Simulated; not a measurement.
Take the following structure.

```xyz
6
Lattice="3.1414 0.0000 0.0000 -1.5707 2.7206 0.0000 0.0000 0.0000 12.5788" Properties=species:S:1:pos:R:3 pbc="T T T"
Mo    0.0000    1.8137    3.1447
Mo    1.5707    0.9069    9.4341
S     0.0000    1.8137    7.8750
S     1.5707    0.9069    1.5856
S     0.0000    1.8137   10.9932
S     1.5707    0.9069    4.7038
```

> Say what kind of structure these coordinates give.

Its composition is MoS₂. It belongs to space group P6_3/mmc (No. 194) and has a primitive hexagonal lattice. The prototype is 2H molybdenite (MoS₂) type. Counting shared atoms by their share gives 2 Mo, 4 S, or 6 atoms. The polyhedra are MoS6 trigonal prisms; they share edges. Each Mo has six S in a trigonal prismatic arrangement at 2.39 Å. S is surrounded by three Mo in a trigonal pyramidal arrangement at 2.39 Å. Some metal-metal contacts may not be counted. The contacts within bonding distance build MoS2 layers parallel to (001).

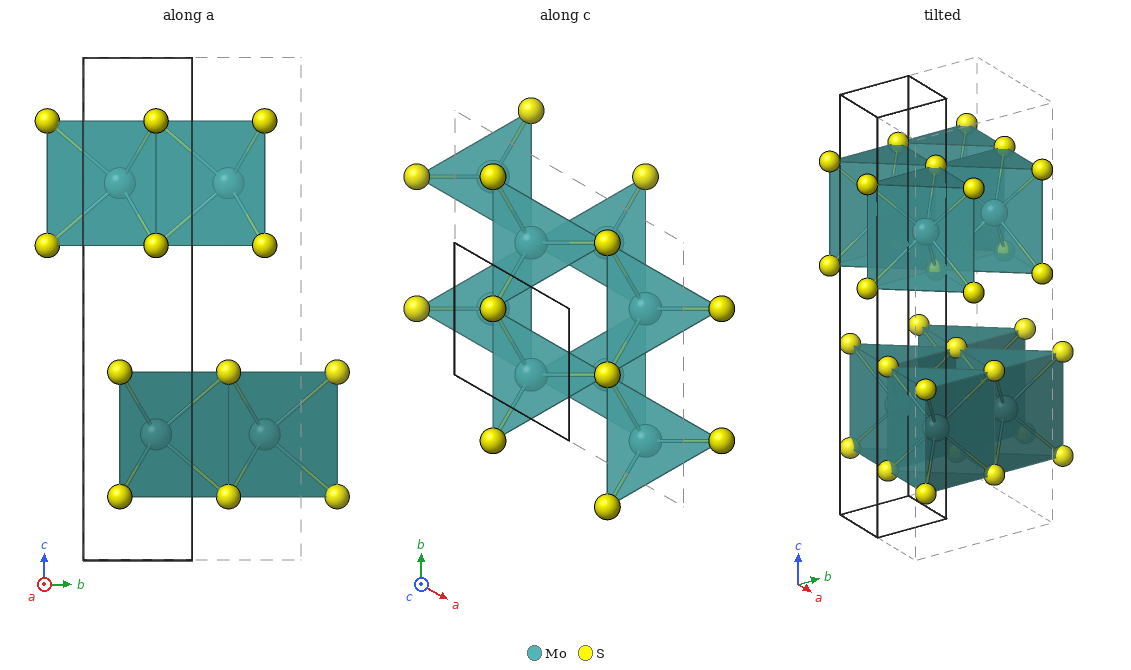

Polyhedral drawing of the structure, looking along the a axis, along the c axis and slightly off an axis. One conventional unit cell is drawn solid; the view covers 2×2×1 cells. Some atoms of the next cells are drawn as well. Colours: molybdenum teal, sulfur yellow.

The initial geometry was a structure as deposited in the Crystallography Open Database. It is drawn as it came out of a relaxation with DFT PBEsol, scalar-relativistic, plane waves, PAW.

Timing: a run of the PBEsol cell relaxation behind this (6 atoms in its input) took 19 s of wall time on one thread of AMD EPYC 9R45 (Zen 5), with a peak memory of 0.53 GiB. Command: `dft run input.yaml --threads 1 --pin off --max-ram 2560MiB --backend cpu --events-out ev --progress --plain --runs-dir out`. The host was shared, and the program was a development build.
